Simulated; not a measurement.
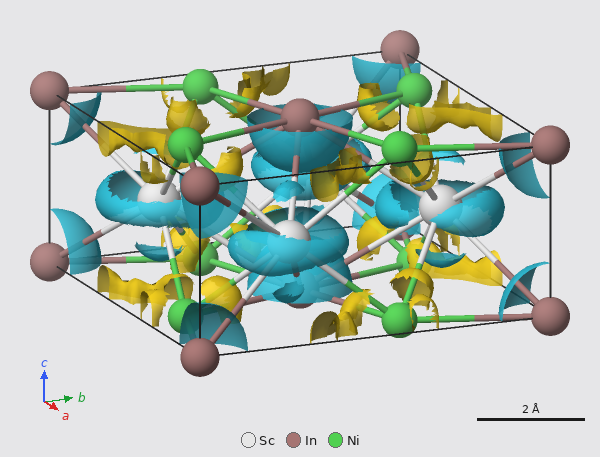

*Sc$_{2}$InNi$_{2}$. Deformation density (self-consistent density less superposed neutral spherical atoms): yellow surfaces at +0.03 and cyan ones at −0.03 e/Å³, in the conventional cell seen slightly off an axis (the regions close to the nuclei are left out). Cores are masked to 1.0 Å (Sc), 0.9 Å (In) and 0.8 Å (Ni).*

Space group P4/mbm; computed without spin polarisation. The cell comes from a database of computed structures, not from a measurement.

These are results of DFT PBE, scalar-relativistic, plane waves, PAW, not measurements.

In a PAW calculation such maps are meaningful between the atoms, not at the nuclei.

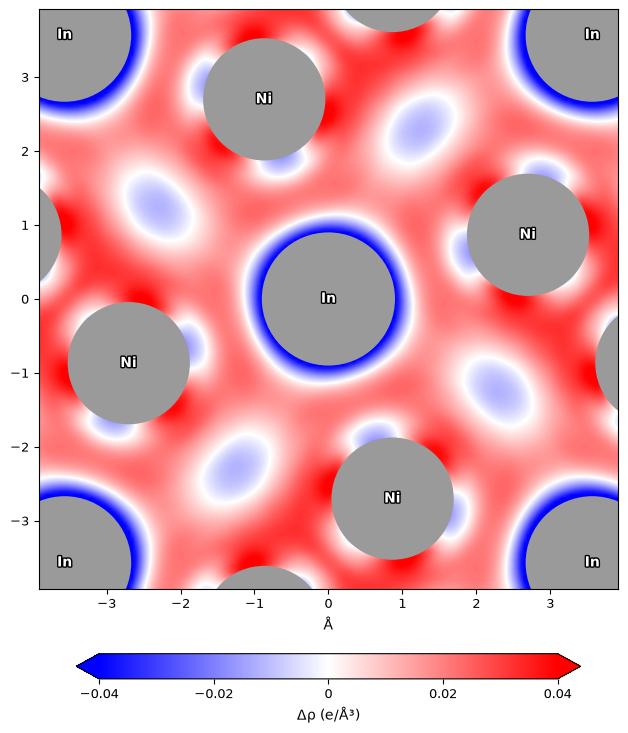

Also shown: a map on the (001) plane of the conventional cell, with grey discs over the atomic cores.

Question: Read the map: where is density gained and where lost?

Answer: Ni–Ni (2.45 Å): Δρ is +0.03 e/Å³ at the midpoint. Ni–Sc (2.67 Å): Δρ is +0.02 e/Å³ at the midpoint (this contact isn't in the plane drawn). In–Ni (2.84 Å): Δρ is +0.02 e/Å³ at the midpoint. In–Sc (3.12 Å): Δρ is about zero at the midpoint (this contact isn't in the plane drawn). Over the whole cell, outside the masked cores, the largest gain lies at the edge of the masked core of Ni, and the largest loss lies at the edge of the masked core of In. In all about 0.15 e an atom is rearranged against the free atoms. Bader charges: Sc +1.41, In −0.55 and Ni −1.13 e. Among metals such charges hang on how the charge between the atoms is shared out.

Run time: 2.1 min on 2 threads of Arm Neoverse N1, on a shared host, peak memory 0.92 GiB.
